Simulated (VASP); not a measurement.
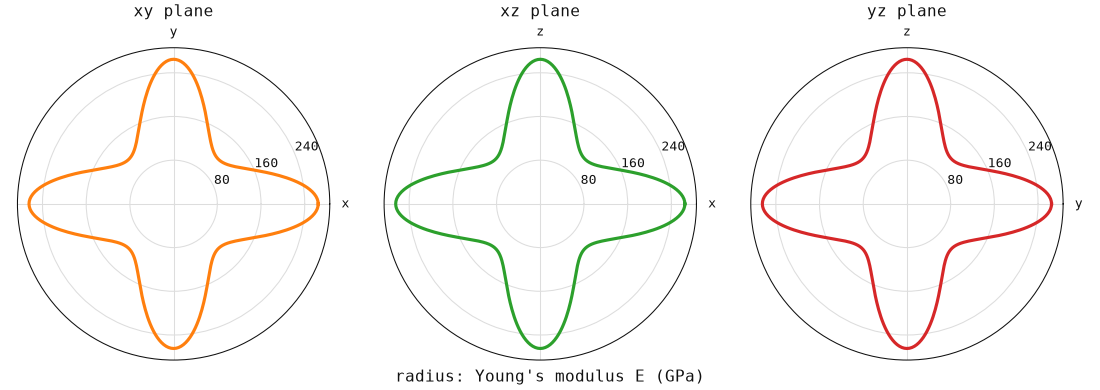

The picture above shows the Young's modulus as a function of direction in the xy, xz and yz planes.

Method: plane-wave DFT, no spin polarisation; elastic constants in Voigt order on the axes of the given cell (VASP 6.6.1). Level: PBEsol.

Question: For which of these solids was it computed?
A. BaS, Fm-3m (No. 225), 32.2 Å³/atom
B. ScS, Fm-3m (No. 225), 17.1 Å³/atom
C. CsBr, Pm-3m (No. 221), 38.2 Å³/atom

Answer: B, ScS: E along x, y, z: 265, 265, 265 GPa. The others give: BaS, E along x, y, z: 101, 101, 101 GPa; CsBr, E along x, y, z: 27.9, 27.9, 27.9 GPa.

Timing: 3 timed runs behind this (PBEsol elastic-constant; inputs of 2 atoms) took 3.1 to 37 min of wall time each, on one MPI rank of AMD EPYC 9R45 (Zen 5) or Intel Xeon 6975P-C (Granite Rapids). The hosts were shared with other jobs.
